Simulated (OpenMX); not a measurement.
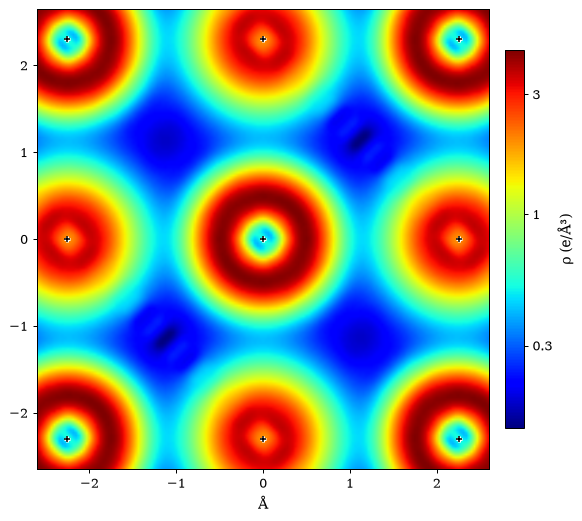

The valence electron density on a plane through atoms (crosses mark nuclei in the plane).

Theory: Kohn-Sham DFT of a periodic cell, PBE, OpenMX 2013 PBE set in OpenMX 3.8.5.

Candidates:
A. Zr (slab), a = 3.19 Å, b = 4.51 Å, c = 24.57 Å, α = 90.00°, β = 90.00°, γ = 90.00°. Not relaxed (largest force 0.5 eV/Å).
B. HfN, a = 3.25 Å, b = 3.25 Å, c = 4.51 Å, α = 90.00°, β = 90.00°, γ = 90.00°. Space group I4/mmm; computed pressure about −5 GPa in this cell.
C. ZrS2, a = 3.69 Å, b = 3.69 Å, c = 6.04 Å, α = 90.00°, β = 90.00°, γ = 120.00°. Space group P-3m1; a cell that goes back to a database of computed crystals (as listed there, or changed since), not necessarily the ambient phase; not relaxed (largest force 0.5 eV/Å); computed pressure about 3 GPa in this cell.

Which candidate gave the map?

Answer. Candidate B: HfN on the (110) plane of the conventional cell, which holds Hf and N. Hf–N (2.26 Å): ρ at the midpoint is about 0.46 e/Å³. Hf–N (2.30 Å): ρ is about 0.42 e/Å³ halfway.

Wall time of the runs: PBE band structure (2 runs, 2 to 3 atoms), 56 to 94 s each on one thread of Arm Neoverse V2; PBE single point (7 atoms), 3.5 min on one thread of AMD EPYC 9R45 (Zen 5). The times give a sense of scale, and aren't a controlled comparison. The hosts were shared with other jobs.
